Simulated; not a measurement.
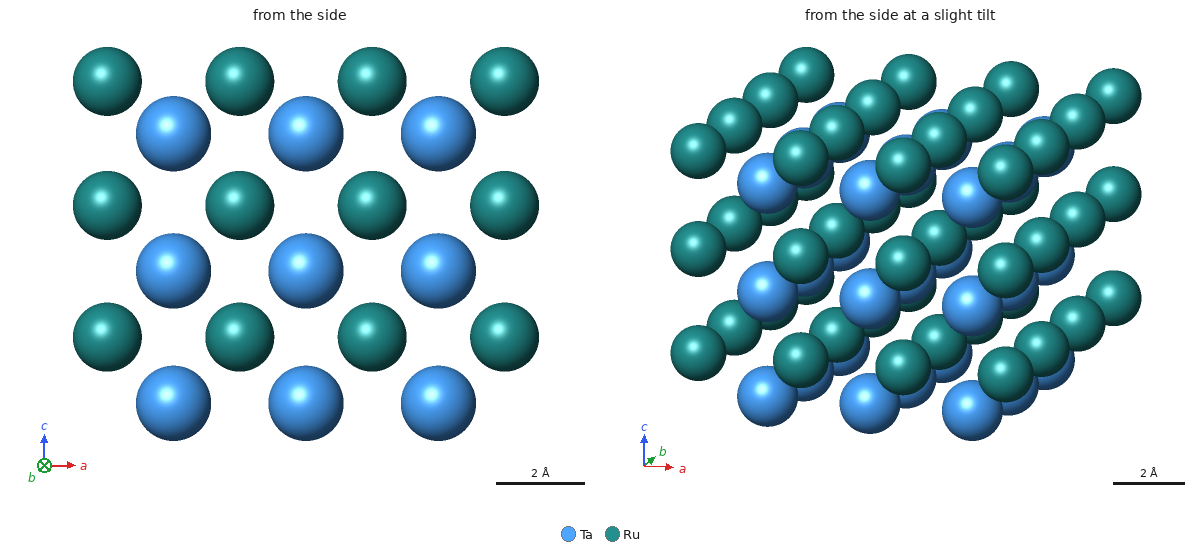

A spheres-only picture of a periodic slab, seen from the side and from the side at a slight tilt. The surface normal points up in side views; the vacuum is left out. 3×3 cells are drawn in the plane, with atoms at the edges repeated.

The cell holds 3 Ta, 3 Ru. The slab was cut from bulk TaRu (P4/mmm).

What is exposed at the top and at the bottom?

Answer. The top face ends in Ru, the bottom face in Ta. The faces differ, so the slab can carry a dipole.

What is the thickness of the slab?

Answer. About 7 Å from the lowest to the highest atom.

What is the order of the atomic planes, starting from the top?

Answer. Six planes: Ru / Ta / Ru / Ta / Ru / Ta.

Give the Miller indices of the face.

Answer. (1 0 0).

Electronic-structure method: unnamed code, DFT PBEsol, scalar-relativistic, plane waves, PAW. Parameters: a basis cut at 420 eV, a 10×9×1 k-point mesh, Gaussian smearing of 0.1 eV, no spin polarisation.

What work functions does the calculation give?

Answer. 4.16 eV at the top and 4.40 eV at the bottom.

The structure comes from a structure based on an entry of the Crystallography Open Database, from which, or from its relaxed cell, a slab was cut. The atoms were relaxed in a fixed cell with DFT PBEsol, scalar-relativistic, plane waves, PAW, but for three held in place.

Some atoms or directions were held in place while the rest relaxed, and force components of up to 1.2 eV/Å remain.

Timing: a run of the PBEsol relaxation behind this (6 atoms in its input) took 10 min (wall time) on one thread of Intel Xeon at 2.5 GHz (Skylake/Cascade Lake), with a peak memory of 0.64 GiB. Command: `dft run input.yaml --threads 1 --pin off --max-ram 2560MiB --backend cpu --events-out ev --progress --plain --runs-dir out`. The host was shared, so the time is rough. The program was a development build.
